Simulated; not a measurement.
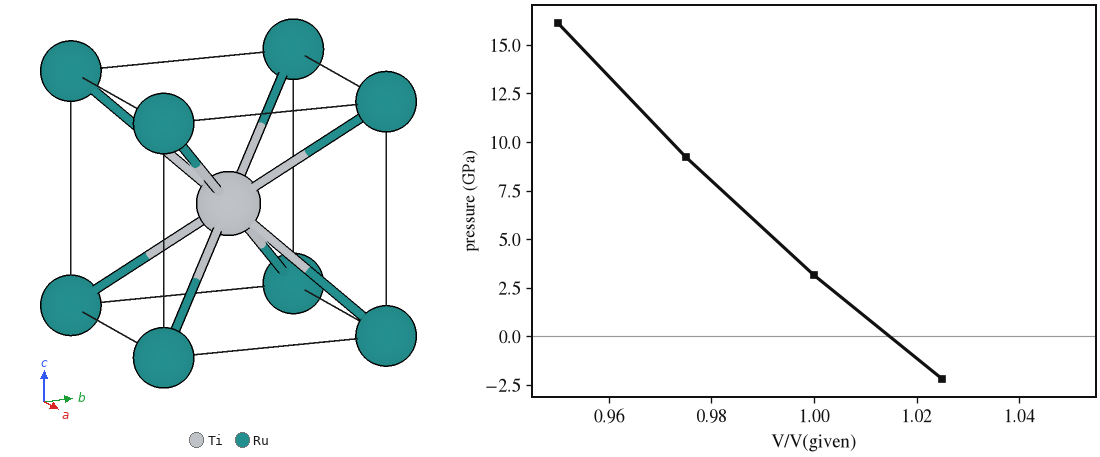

The figure shows the pressure against V/V(given) for TiRu, space group Pm-3m (No. 221). The conventional cell is drawn beside the plot.

Starting cell:
```yaml
crystal:
  lattice:
    - [3.06700, 0.00000, 0.00000]
    - [0.00000, 3.06700, 0.00000]
    - [0.00000, 0.00000, 3.06700]
  atoms:
    - { symbol: Ti, position: [0.50000, 0.50000, 0.50000] }
    - { symbol: Ru, position: [0.00000, 0.00000, 0.00000] }
```

How it was computed, with an electronic-structure code: periodic Kohn-Sham DFT of a crystal at fixed atoms, scaled to the stated factor times the given cell; pressure positive in compression. Level: PBE.

- method: frozen-core PAW
- relativity: scalar
- k mesh: 12×12×12
- occupations: Fermi–Dirac
- smearing width: 0.05 eV
- wave cutoff: 420 eV
- PAW set: soft_2

V(given) is 14.42 Å³/atom.

The point at V/V(given) 1.050 is left out of the plot. What does the calculation give there?

```json
{"V/V(given)": "1.050", "pressure (GPa)": "-6.9"}
```

Timing: 5 timed runs behind this (inputs of 2 atoms) needed 4.5 to 18 s of wall time each (median 5.3 s), on one thread of Arm Neoverse V1. The hosts were shared, so the times are rough. The program was a development build.
